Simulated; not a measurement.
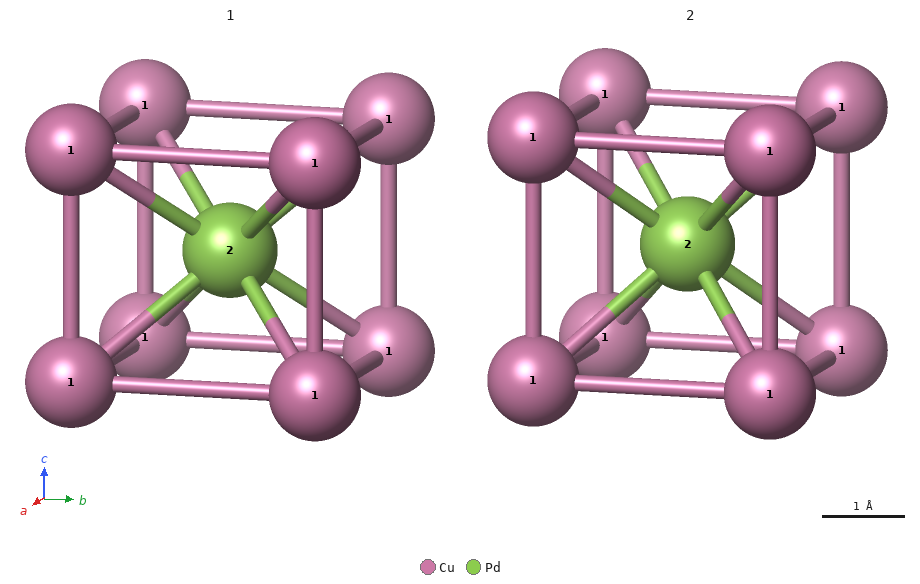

Two geometries of a crystal of CuPd (set up in Pm-3m): one is the relaxed structure, the other was perturbed away from it. Style: ball-and-stick. Shown: the cell of the calculation, slightly off an axis.

Computed with DFT PBE, scalar-relativistic, plane waves, PAW. (plane-wave cutoff 420 eV; k-point mesh 14 × 14 × 14; occupations gaussian; smearing width 0.1 eV; no spin polarisation)

**Which one is perturbed?**

Structure 1 is the perturbed one. Biaxial strain in the a–b plane, +3.0 %, is applied. The c axis and the atoms are relaxed. Energy change: +7.1 meV per atom. Pressure: 0.0 GPa before, −1.7 GPa after. The principal stresses (compression positive) are 0.0 GPa along c and −2.6 GPa across it. Cell: a = b 3.015 → 3.105 Å (+3.0 %), c 3.015 → 2.879 Å (−4.5 %). Volume +1.3 %. The atoms keep their places relative to the cell (all moves are under 0.005 Å). Some distances before and after: Cu–Cu 3.015 → 2.879 to 3.105 Å, Pd–Pd 3.015 → 2.879 to 3.105 Å, Cu–Pd 2.611 → 2.626 Å. The space group (tolerance 0.01 Å) goes from Pm-3m (No. 221) to P4/mmm (No. 123).

Wall-clock times with 2 atoms in the input, where recorded: PBE single point, 4.1 s; PBE cell relaxation, 49 s. They ran on one thread (processor not recorded). Each time covers all that its run computed. The program was a development build.
